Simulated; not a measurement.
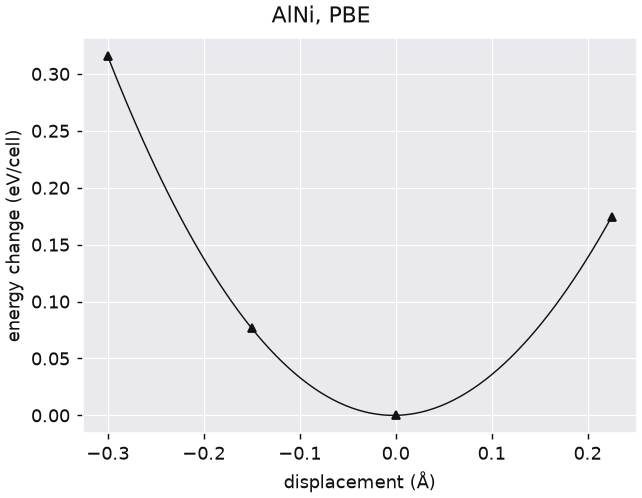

Plotted: energy change against displacement for AlNi, space group P4/mmm (No. 123).

Structure:
```
CELL_PARAMETERS angstrom
4.08562 0.00000 -2.90114
-4.08562 0.00000 -2.90114
0.00000 4.08562 2.90114
ATOMIC_POSITIONS crystal
Al 0.00000 0.00000 0.00000
Al 0.50000 0.00000 0.50000
Al 0.00000 0.50000 0.50000
Al 0.50000 0.50000 0.00000
Ni 0.00000 0.00000 0.50000
Ni 0.50000 0.00000 0.00000
Ni 0.00000 0.50000 0.00000
Ni 0.50000 0.50000 0.50000
```

Calculation: one atom of a crystal moved along a line, all else fixed, by plane-wave density functional theory with PAW datasets, free energies less that of the undisturbed cell, pressure positive in compression; scalar-relativistic. Level: PBE, no spin polarisation.

wave cutoff 420 eV; k mesh 14×14×14; occupations Gaussian; smearing width 0.15 eV; k shift (0, 0, 0) (mesh steps); start relaxed; moved atom 5; direction (0, 0, 1) (Cartesian unit vector).

From this curve and the settings, what does the calculation give for the force along the direction (sum over moved atoms) and pressure at the same points?

The force along the direction (sum over moved atoms) falls from 2.18 eV/Å at displacement −0.300 Å to −1.59 eV/Å at 0.225 Å, and changes sign near 0.00 Å. The pressure goes from 1.891 GPa at displacement −0.300 Å to 1.073 GPa at 0.225 Å, not monotonically, with a low of 0.027 GPa at 0.000 Å.

```json
{"displacement (Å)": "-0.300", "force along the direction (sum over moved atoms) (eV/Å)": "2.18", "pressure (GPa)": "1.891"}
{"displacement (Å)": "-0.150", "force along the direction (sum over moved atoms) (eV/Å)": "1.03", "pressure (GPa)": "0.490"}
{"displacement (Å)": "0.000", "force along the direction (sum over moved atoms) (eV/Å)": "0.00", "pressure (GPa)": "0.027"}
{"displacement (Å)": "0.225", "force along the direction (sum over moved atoms) (eV/Å)": "-1.59", "pressure (GPa)": "1.073"}
```

Caveats: no spin polarisation, a magnetic state may lie lower.

Time and hardware: 4 of the runs behind this (PBE single point; inputs of 8 atoms) took 69 s to 2.4 min of wall time each, on one thread of AMD EPYC 7R43 (Zen 3). Launch command: `dft run input.yaml --threads 1 --pin off --max-ram 2560MiB --backend cpu --events-out ev --progress --plain --runs-dir out`. The hosts were shared, and the program was a development build.
